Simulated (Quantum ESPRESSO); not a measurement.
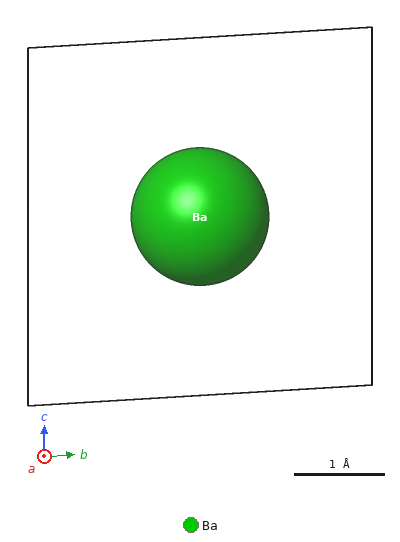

*The input geometry (ball-and-stick view of the cell of the calculation, set on other vectors, along the a axis). An atom can appear more than once, as a periodic image.*

Near neighbours in the periodic cell (some may lie outside the picture): Ba has 6 Ba at 3.71 to 4.02 Å.

# Run report: Ba, single-point calculation

The run: single-point calculation of Ba (1 atom in the cell). Method and program: Kohn-Sham DFT of a periodic cell, BLYP with D3(BJ), unnamed-code NC SR PBE, no spin polarisation (Quantum ESPRESSO 7.5).

The structure derives from a Materials Project entry.

The program's output
```
This program is part of the open-source Quantum ESPRESSO suite
     for quantum simulation of materials; please cite
         "P. Giannozzi et al., J. Phys.:Condens. Matter 21 395502 (2009);
         "P. Giannozzi et al., J. Phys.:Condens. Matter 29 465901 (2017);
         "P. Giannozzi et al., J. Chem. Phys. 152 154105 (2020);
          URL
     in publications or presentations arising from this work. More details at

     IMPORTANT: XC functional enforced from input :
     Exchange-correlation= BLYP
                           (   1   3   1   3   0   0   0)
     Any further DFT definition will be discarded
     Please, verify this is what you really want

     Message from routine setup:
     using ibrav=0 with symmetry is DISCOURAGED, use correct ibrav instead

     G-vector sticks info
     --------------------
     sticks:   dense  smooth     PW     G-vecs:    dense   smooth      PW
     Sum        1011    1011    295                22569    22569    3617

     Using Slab Decomposition

     bravais-lattice index     =            0
     lattice parameter (alat)  =       7.5965  a.u.
     unit-cell volume          =     387.7642 (a.u.)^3
     number of atoms/cell      =            1
     number of atomic types    =            1
     number of electrons       =        10.00
     number of Kohn-Sham states=           10
     kinetic-energy cutoff     =      57.0000  Ry
     charge density cutoff     =     228.0000  Ry
     scf convergence threshold =      2.0E-10
     mixing beta               =       0.5000
     number of iterations used =            8  plain     mixing
     Exchange-correlation= BLYP
                           (   1   3   1   3   0   0   0)

     celldm(1)=   7.596542  celldm(2)=   0.000000  celldm(3)=   0.000000
     celldm(4)=   0.000000  celldm(5)=   0.000000  celldm(6)=   0.000000

     crystal axes: (cart. coord. in units of alat)
               a(1) = (   0.999187   0.030973  -0.025791 )
               a(2) = (   0.030973   0.963002  -0.035385 )
               a(3) = (  -0.023250  -0.031898   0.921914 )

     reciprocal axes: (cart. coord. in units 2 pi/alat)
               b(1) = (  1.002410 -0.031352  0.024195 )
               b(2) = ( -0.031352  1.040722  0.035218 )
               b(3) = (  0.026840  0.039068  1.086728 )

     PseudoPot. # 1 for Ba read from file:
     Ba.upf
     Pseudo is Norm-conserving + core correction, Zval = 10.0
    unnamed make-channels, of a published file: Generated using ONCVPSP code by D. R.
     Using radial grid of 1950 points,  8 beta functions with:
                l(1) =   0
                l(2) =   0
                l(3) =   1
                l(4) =   1
                l(5) =   2
                l(6) =   2
                l(7) =   3
                l(8) =   3

     atomic species   valence    mass     pseudopotential
     Ba               10.00   137.32700     Ba( 1.00)

      2 Sym. Ops., with inversion, found

   Cartesian axes

     site n.     atom                  positions (alat units)
         1        Ba     tau(   1) = (   0.5034555   0.4810385   0.4303693  )

     --------------------------------------------
     DFT-D3 Dispersion Correction (3-body terms):
     --------------------------------------------
       Reference C6 values for interpolation:

         atom   Coordination number   C6
         Ba         0.000         11453.98
         Ba         0.980          8343.57
         Ba         1.847          1433.10

       Values used:

         atom   Coordination number  R0_AB[au]  C6      C8
         Ba         7.137            4.896   1433.10 443516.35

         Molecular C6 ( Ry / a.u.^6 ) =      1433.10

     number of k points=   172  Fermi-Dirac smearing, width (Ry)=  0.0147

     Number of k-points >= 100: set verbosity='high' to print them.

     Dense  grid:    22569 G-vectors     FFT dimensions: (  40,  36,  36)

     Initial potential from superposition of free atoms

     starting charge       9.9834, renormalised to      10.0000
     Starting wfcs are    5 randomized atomic wfcs +    5 random wfcs

     Self-consistent Calculation

     iteration #  1     ecut=    57.00 Ry     beta= 0.50
     Davidson diagonalization with overlap
     ethr =  1.00E-02,  avg # of iterations =  7.4

     Threshold (ethr) on eigenvalues was too large:
     Diagonalizing with lowered threshold

     Davidson diagonalization with overlap
     c_bands:  1 eigenvalues not converged
     c_bands:  1 eigenvalues not converged
     c_bands:  1 eigenvalues not converged
     c_bands:  1 eigenvalues not converged
     c_bands:  1 eigenvalues not converged
     c_bands:  1 eigenvalues not converged
     c_bands:  1 eigenvalues not converged
     c_bands:  1 eigenvalues not converged
     c_bands:  1 eigenvalues not converged
     c_bands:  1 eigenvalues not converged
     c_bands:  1 eigenvalues not converged
     ethr =  2.45E-05,  avg # of iterations = 11.2

     total energy              =     -55.78293022 Ry
     estimated scf accuracy    <       0.00271462 Ry

     iteration #  2     ecut=    57.00 Ry     beta= 0.50
     Davidson diagonalization with overlap
     ethr =  2.71E-05,  avg # of iterations =  1.5

     total energy              =     -55.78335961 Ry
     estimated scf accuracy    <       0.00036172 Ry

     iteration #  3     ecut=    57.00 Ry     beta= 0.50
     Davidson diagonalization with overlap
     c_bands:  1 eigenvalues not converged
     c_bands:  1 eigenvalues not converged
     c_bands:  1 eigenvalues not converged
     c_bands:  1 eigenvalues not converged
     c_bands:  2 eigenvalues not converged
     c_bands:  1 eigenvalues not converged
     ethr =  3.62E-06,  avg # of iterations =  7.3

     total energy              =     -55.78349523 Ry
     estimated scf accuracy    <       0.00005876 Ry

     iteration #  4     ecut=    57.00 Ry     beta= 0.50
     Davidson diagonalization with overlap
     c_bands:  1 eigenvalues not converged
     c_bands:  1 eigenvalues not converged
     c_bands:  1 eigenvalues not converged
     ethr =  5.88E-07,  avg # of iterations =  5.1

     total energy              =     -55.78352250 Ry
     estimated scf accuracy    <       0.00000648 Ry

     iteration #  5     ecut=    57.00 Ry     beta= 0.50
     Davidson diagonalization with overlap
     ethr =  6.48E-08,  avg # of iterations =  4.6

     total energy              =     -55.78352568 Ry
     estimated scf accuracy    <       0.00000079 Ry

     iteration #  6     ecut=    57.00 Ry     beta= 0.50
     Davidson diagonalization with overlap
     ethr =  7.90E-09,  avg # of iterations =  4.3

     total energy              =     -55.78352606 Ry
     estimated scf accuracy    <       0.00000001 Ry

     iteration #  7     ecut=    57.00 Ry     beta= 0.50
     Davidson diagonalization with overlap
     c_bands:  1 eigenvalues not converged
     ethr =  1.09E-10,  avg # of iterations =  7.2

     total energy              =     -55.78352610 Ry
     estimated scf accuracy    <          1.3E-09 Ry

     iteration #  8     ecut=    57.00 Ry     beta= 0.50
     Davidson diagonalization with overlap
     ethr =  1.31E-11,  avg # of iterations =  5.0

     End of self-consistent calculation

     Number of k-points >= 100: set verbosity='high' to print the bands.

     the Fermi energy is     7.0143 ev

!    total energy              =     -55.78352611 Ry
     estimated scf accuracy    <          9.9E-11 Ry
     smearing contrib. (-TS)   =      -0.01602838 Ry
     internal energy E=F+TS    =     -55.76749773 Ry

     The total energy is F=E-TS. E is the sum of the following terms:
     one-electron contribution =     -12.54639059 Ry
     hartree contribution      =       8.57838772 Ry
     xc contribution           =     -12.88738743 Ry
     ewald contribution        =     -38.87033164 Ry
     DFT-D3 Dispersion         =      -0.04177579 Ry

     convergence has been achieved in   8 iterations

     Forces acting on atoms (cartesian axes, Ry/au):

     atom    1 type  1   force =     0.00000000    0.00000000    0.00000000

     Total force =     0.000000     Total SCF correction =     0.000000

     Computing stress (Cartesian axis) and pressure

          total   stress  (Ry/bohr**3)                   (kbar)     P=       -0.10
  -0.00008040   0.00001802  -0.00001296          -11.83        2.65       -1.91
   0.00001802  -0.00000914  -0.00001771            2.65       -1.34       -2.61
  -0.00001296  -0.00001771   0.00008759           -1.91       -2.61       12.88

=------------------------------------------------------------------------------=
   JOB DONE.
=------------------------------------------------------------------------------=
```

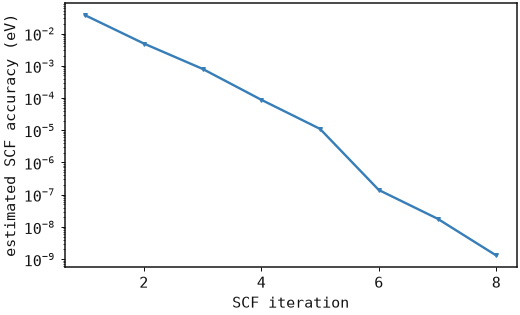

*Convergence of the self-consistent field: estimated SCF accuracy against the iteration.*

The field takes 8 iterations in all.

This output came from the following input.

Input
```
&CONTROL
  calculation = 'scf'
  prefix = 'pwscf'
  outdir = './tmp'
  pseudo_dir = './pseudo'
  tprnfor = .true.
  tstress = .true.
  disk_io = 'nowf'
/
&SYSTEM
  ibrav = 0
  nat = 1
  ntyp = 1
  ecutwfc = 57
  nbnd = 10
  input_dft = 'blyp'
  occupations = 'smearing'
  smearing = 'fd'
  degauss = 0.01469973
  vdw_corr = 'grimme-d3'
  dftd3_version = 4
/
&ELECTRONS
  conv_thr = 2d-10
  electron_maxstep = 120
  mixing_beta = 0.5
/
ATOMIC_SPECIES
Ba   137.3270 Ba.upf
CELL_PARAMETERS angstrom
   4.0166505700    0.1245106400   -0.1036784000
   0.1245106400    3.8711863300   -0.1422429600
  -0.0934623000   -0.1282268500    3.7060189400
ATOMIC_POSITIONS crystal
Ba     0.5000000000    0.5000000000    0.5000000000
K_POINTS automatic
7 7 7 0 0 0
```

Command:
```bash
OMP_NUM_THREADS=1 pw.x -in pw.in > pw.out
```

Summary

- outcome: converged
- space group (tolerance 0.01 Å): P-1 (2)
- electrons treated: 10
- free energy: −758.9735 eV
- Fermi energy: 7.014 eV
- gap on the k-point mesh: none (metallic)
- pressure: −0.01 GPa
- largest force (length of the vector): under 0.001 eV/Å
- hardware: 1 thread of Intel Xeon (Sapphire Rapids), 16 GiB of memory available, shared host
- wall time: 55 s
- peak memory: 0.14 GiB

Remarks

Further notes kept with the run: potentials made for another functional. Points of doubt noted for this run: potentials made for another functional.
